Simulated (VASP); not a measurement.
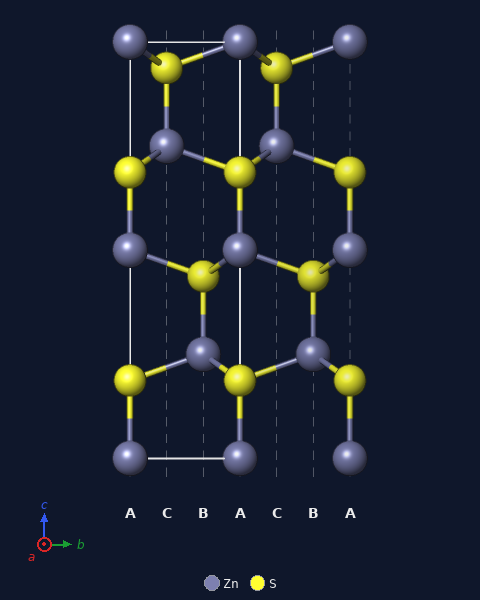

The picture looks along a close-packed row of the hexagonal mesh; c points upwards. The dashed lines mark the three columns A (0, 0), B (1/3, 2/3) and C (2/3, 1/3). The sequence starts with the first layer at or above the cell's origin.

ZnS. Coordinates: coordinates from a relaxation with VASP Kohn-Sham DFT of a periodic cell, BLYP with D3(BJ), VASP PAW PBE potentials, recommended in VASP 6.6.1.

**Give the sequence of layers in one repeat, with element and column.**

Zn(A) – S(A) – Zn(B) – S(B) – Zn(A) – S(A) – Zn(C) – S(C) (eight layers in 12.48 Å).

**How are the S layers alone stacked?**

S layers alone: ABAC, a mixed type, (ch) in Jagodzinski's notation.

**Which positions between or in the S layers do the other atoms fill?**

Zn: four tetrahedral sites (per hexagonal cell).

**What short polytype symbol fits?**

Polytype symbol 4H, the symbol of a tetrahedral polytype (number of double layers in the repeat and lattice).

Heights of the layers:

| layer | atoms (column) | height (Å) | to next (Å) |
| --- | --- | --- | --- |
| 1 | Zn(A) | 0.00 | 2.33 |
| 2 | S(A) | 2.33 | 0.79 |
| 3 | Zn(B) | 3.12 | 2.34 |
| 4 | S(B) | 5.46 | 0.78 |
| 5 | Zn(A) | 6.24 | 2.33 |
| 6 | S(A) | 8.57 | 0.79 |
| 7 | Zn(C) | 9.36 | 2.34 |
| 8 | S(C) | 11.70 | 0.78 |

Timing: the BLYP+D3(BJ) cell relaxation behind this (8 atoms in its input) needed 15 min of wall time on one MPI rank of Intel Xeon Platinum 8259CL (Skylake/Cascade Lake). Command: `mpirun -np 1 vasp_std > vasp.out`. The host was shared with other jobs, which can slow a run.
